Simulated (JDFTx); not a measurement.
# A series of single points on KTaO3

System: KTaO3 (Pm-3m, 5 atoms in the cell).
Method: Kohn-Sham DFT of a periodic cell, PBEsol, PseudoDojo-SR-PBEsol-0.4.1-standard, no spin polarisation (JDFTx 1.7.0 (patched build)).

The 7 runs differ only in the geometry, by an even scaling of the cell at fixed fractional positions. The structure derives from an entry of the Crystallography Open Database.

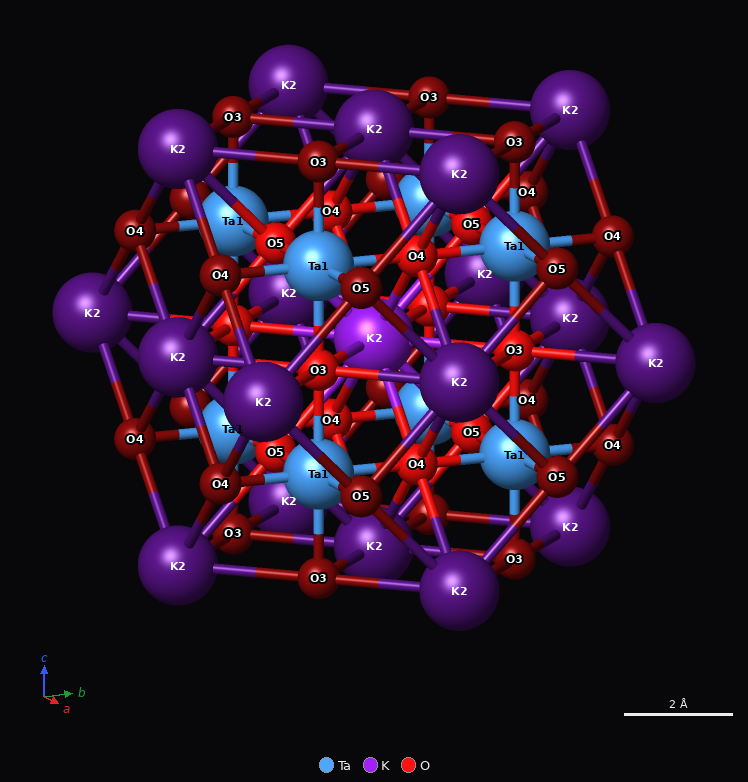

Figure 1. The structure of run 4 (ball-and-stick view of the cell of the calculation, seen slightly off an axis; neighbours outside the cell are drawn fainter; atoms are numbered from 1 in the order of the input). An atom can appear more than once, as a periodic image.

## Input of run 4
```
lattice \
    7.5367947028     0.0000000000     0.0000000000 \
    0.0000000000     7.5367947028     0.0000000000 \
    0.0000000000     0.0000000000     7.5367947028
coords-type Lattice
ion Ta     0.0000000000     0.0000000000     0.0000000000 1
ion K      0.5000000000     0.5000000000     0.5000000000 1
ion O      0.0000000000     0.0000000000     0.5000000000 1
ion O      0.0000000000     0.5000000000     0.0000000000 1
ion O      0.5000000000     0.0000000000     0.0000000000 1

ion-species pseudo/Ta.upf
ion-species pseudo/K.upf
ion-species pseudo/O.upf
elec-cutoff 42 336
elec-ex-corr gga-PBEsol
kpoint-folding 7 7 7
elec-smearing Fermi 0.0018374661
elec-n-bands 27
electronic-SCF nIterations 100 energyDiffThreshold 1e-09
electronic-minimize nIterations 30 energyDiffThreshold 1e-7
forces-output-coords Cartesian

dump-name run.$VAR
dump End Ecomponents EigStats BandEigs Kpoints Forces Stress
```

Command:
```bash
jdftx -c 1 -i KTaO3.in -o KTaO3.out
```

Lattice vectors (Å) and fractional positions of run 4:
```
   3.988300    0.000000    0.000000
   0.000000    3.988300    0.000000
   0.000000    0.000000    3.988300
Ta  0.000000  0.000000  0.000000
K   0.500000  0.500000  0.500000
O   0.000000  0.000000  0.500000
O   0.000000  0.500000  0.000000
O   0.500000  0.000000  0.000000
```

Run 5 differs from it as follows:
```diff
-    7.5367947028     0.0000000000     0.0000000000 \
-    0.0000000000     7.5367947028     0.0000000000 \
-    0.0000000000     0.0000000000     7.5367947028
+    7.5867087051     0.0000000000     0.0000000000 \
+    0.0000000000     7.5867087051     0.0000000000 \
+    0.0000000000     0.0000000000     7.5867087051
```

## Results, with one run withheld

```tsv
run	volume per atom (Å³)	free energy per atom, from the lowest run given (meV)	pressure (GPa)	gap on the mesh (eV)
1	11.927	23.33	12.21	2.34
2	12.180	8.09	7.05	2.30
3	12.434	0.58	2.45	2.25
4	12.688	0.00	−1.70	2.21
5	12.942	?	?	?
6	13.196	16.79	−8.71	2.12
7	13.449	32.93	−11.68	2.07
```

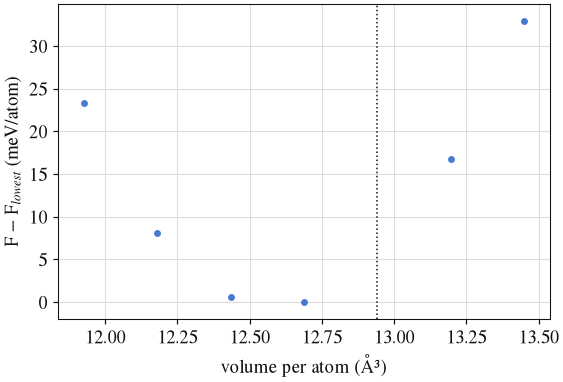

Figure 2. Free energy per atom of the runs given; the dotted line marks run 5.

What should run 5 give?

A cubic polynomial in V^(−2/3) (the Birch–Murnaghan form), fitted to the 6 runs given, misses them by at most 0.02 meV per atom. With x = V^(−2/3) − 0.18442 Å⁻², it reads F = −0.4687 − 449.59 x + 5.2446e+05 x² + 6.6111e+05 x³ (meV per atom). At run 5 it gives 5.61 meV per atom, and the run itself gives 5.62. The slope of the fit gives a pressure −dF/dV of −5.37 GPa there, and the run prints −5.40 GPa. The fit has its minimum at 12.583 Å³ per atom, where V d²F/dV² gives 203 GPa: the bulk modulus at this level, since symmetry fixes the shape and the positions. The gap on the mesh goes, without turning, from 2.34 eV in run 1 to 2.07 eV in run 7; run 5 has 2.16 eV. These are gaps of this functional on this mesh, which can miss the band edges; they aren't the measured gap.

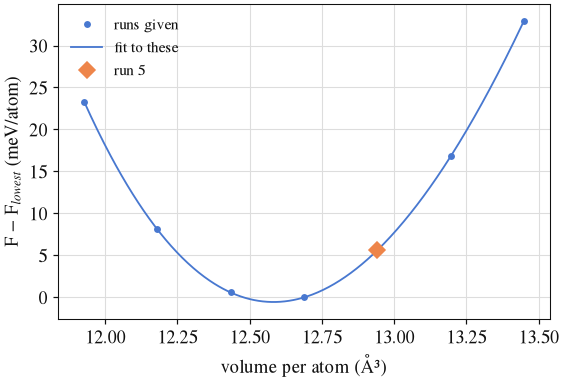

Figure 3. The fit and the withheld run.

## Some lines of the output (run 5)
```
[...]
unit cell volume = 436.677
     Etot =     -135.7111410238700273
        F =     -135.7111410238736653
	HOMO-LUMO gap: +0.079425
	Optical gap  : +0.101054 at state 0 ( [ +0.000000 +0.000000 +0.000000 ] spin 0 )
```

Notes on the run: WARNING: large normalization error in atomic orbital 2s (integral: 0.981092). Spin–orbit coupling is left out, which matters for Ta.

Run times: 7 timed runs behind this (PBEsol equation of state; inputs of 5 atoms) took 2.1 to 2.4 min of wall time each (median 2.2 min), on one thread of Intel Xeon Platinum 8488C (Sapphire Rapids). The hosts were shared with other jobs.
